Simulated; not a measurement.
Consider LiCuO2.

Space group C2/m; not relaxed (largest force 0.5 eV/Å); the calculation finds a residual pressure of about 7 GPa at this fixed cell. Effective Hubbard U: 4.0 eV on Cu d. The cell comes from a database of computed structures, not from a measurement.

```xyz
8
Lattice="5.7058 0.0000 0.0000 0.0000 2.6971 0.0000 -2.7086 0.0000 4.8005" Properties=species:S:1:pos:R:3 pbc="T T T"
Li    1.4986    1.3486    2.4002
Li   -1.3543    0.0000    2.4002
Cu    2.8529    1.3486    0.0000
Cu    0.0000    0.0000    0.0000
O     3.2506    1.3486    3.5901
O     0.3977    0.0000    3.5901
O    -0.2534    1.3486    1.2104
O     2.5995    0.0000    1.2104
```

Method: DFT PBE+U, scalar-relativistic, plane waves, PAW.

**How does the converged density differ from a superposition of free atoms?**

Cu–O (1.83 Å): Δρ is +0.06 e/Å³ at the midpoint (inside or at the edge of a masked core, so read it with care).
Li–O (2.11 Å): Δρ is +0.02 e/Å³ at the midpoint (close to a masked core, so read it with care).
Li–Li (2.70 Å): Δρ is −0.02 e/Å³ at the midpoint.
Cu–Cu (2.70 Å): Δρ is about zero at the midpoint.
Over the whole cell, outside the masked cores, the largest gain lies at the edge of the masked core of O, and the largest loss lies at the edge of the masked core of Cu.
The rearranged charge, half the integral of |Δρ|, is about 0.21 e an atom.
Bader charges: Li +0.90, Cu +1.16 and O −1.03 e.

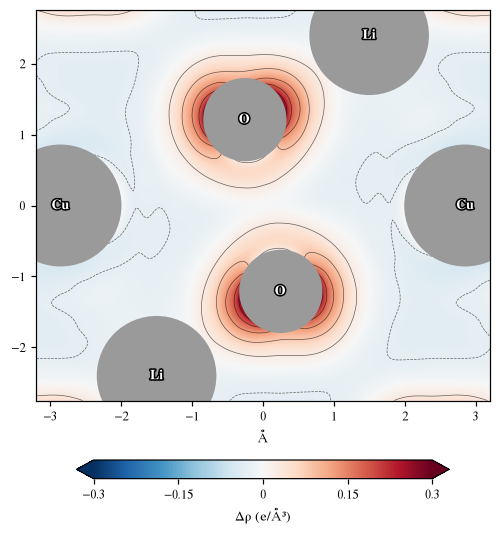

Computed deformation density: a map on the (010) plane of the conventional cell, with grey discs over the atomic cores.

Cores are masked to 0.8 Å (Li), 0.9 Å (Cu) and 0.6 Å (O).

In a PAW calculation such maps are meaningful between the atoms, not at the nuclei.

Run time: the run behind this (4 atoms in its input) took 1.8 min of wall time on one thread of Arm Neoverse N1, with a peak memory of 0.68 GiB. Command: `dft run input.yaml --threads 1 --pin off --max-ram 2560MiB --backend cpu --events-out ev --progress --plain --runs-dir out`. The host was shared, and the program was a development build.
